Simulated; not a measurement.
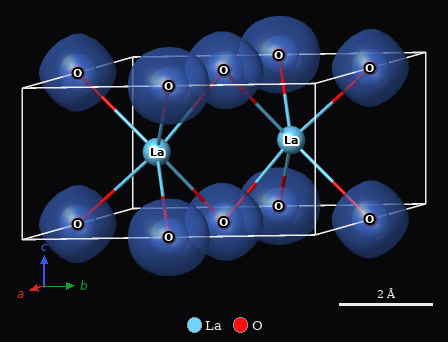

Figure 1: La2O3. Isosurface of the ELF at 0.75 (blue), seen at an oblique angle. Core shells and regions of very low density are left out. Sticks mark near contacts.

Space group P6/mmm; started from the La2O3 prototype.

Level of theory: DFT PBE, spin-orbit coupling, plane waves, PAW.

Core electrons are frozen (PAW), and the valence fields are smoothed inside the atomic spheres.

Question: Where are the electrons localised?

Answer: The ELF exceeds this value in three regions wrapped around O (the valence shell of each), counted in one cell of 5 atoms. Any copies at cell faces, edges or corners count once.

Values along some short contacts:
La–O (2.47 Å): the ELF is about 0.25 at the midpoint: an ionic contact with no shared pair.

Question: Does the calculation give a band gap?

Answer: It is gapped, with a Kohn–Sham gap of 1.6 eV at the computed k-points (the band edges may lie off the mesh, which would make the gap smaller).

The PBE single point with spin-orbit coupling behind this (5 atoms in its input) took 26 s of wall time on 4 threads of AMD EPYC 7R13 (Zen 3), with a peak memory of 1.2 GiB. The host was shared, so the time is rough. The program was a development build.
